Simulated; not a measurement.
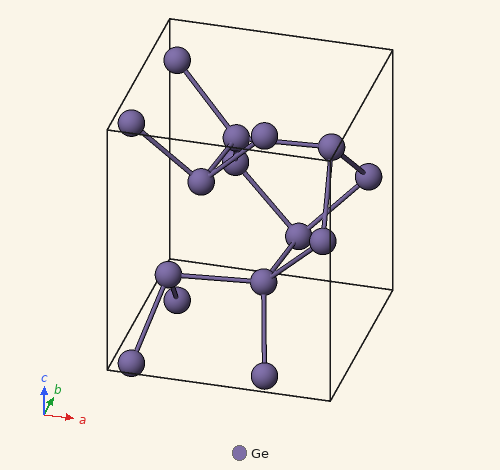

Ge, space group P4_32_12 (No. 96), a = 5.936 Å, b = 5.936 Å, c = 7.094 Å, α = 90.00°, β = 90.00°, γ = 90.00°

```tsv
site	Wyckoff	x	y	z
Ge1	4a	0.0849	0.0849	0.0000
Ge2	8b	0.1698	0.3738	0.2464
```

Origin: the end point of a relaxation with the program, DFT, r2SCAN, plane waves (500 eV) with PAW, scalar-relativistic.

Compute the Voronoi cell of each site (no radii): faces and volume.

```tsv
site	faces above 1 % of the sphere	volume (Å³)	solid angle by neighbour (%)
Ge1	14	20.74	Ge 100
Ge2	11	20.88	Ge 100
```

Weighted by multiplicity the volumes add up to the cell volume, 250.0 Å³.

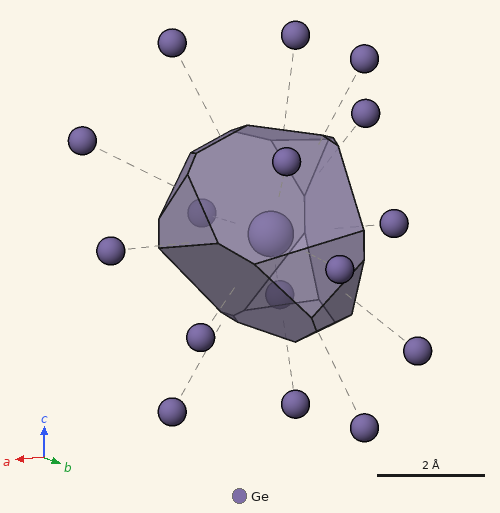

The computed Voronoi cell of Ge1, with the neighbours that bound it.

The r2SCAN relaxation behind this (12 atoms in its input) needed 2.2 min on 2 threads (processor not recorded). The program was a development build.
